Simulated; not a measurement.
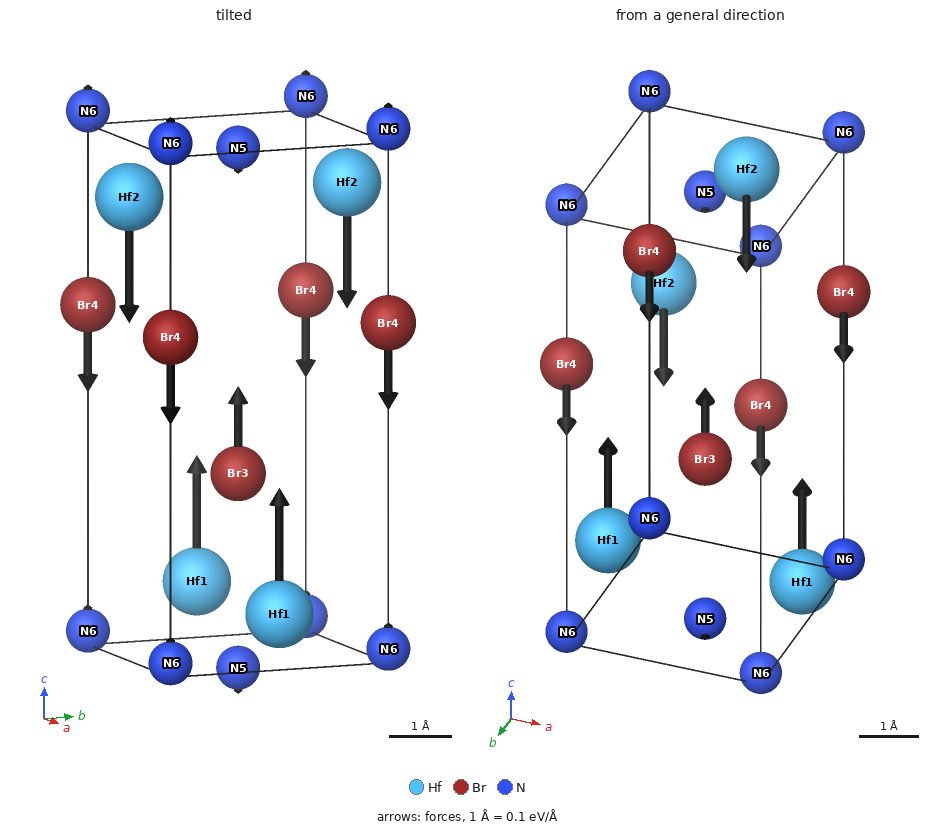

Structure drawing (spheres-only), viewed slightly off an axis and from a general direction. Atoms at the boundary of the simulation cell (the box) are drawn once for each face, edge or corner they touch. The arrows are the computed forces on the atoms.

System: HfBrN. Calculation details: unnamed code, DFT, PBE, plane waves, PAW; 420 eV cutoff, k-points on an 8×6×4 grid, Fermi-Dirac smearing of 0.02 eV, no spin polarisation.

**Would an optimiser stop at this geometry?**

No. The atoms still feel forces of up to about 0.16 eV/Å, above a usual threshold of 0.01 to 0.03 eV/Å.

**Which atom is furthest from force balance?**

Hf1 and Hf2, about 0.16 eV/Å.

Provenance: a structure based on an entry of the Crystallography Open Database. The cell was then strained or its atoms displaced on purpose. A calculation with the program used it as input.

The PBE single point behind this (6 atoms in its input) took 5.7 s (wall time) on 4 threads of Arm Neoverse V1, with a peak memory of 0.53 GiB. The host was shared, so the time is rough. The program was a development build.
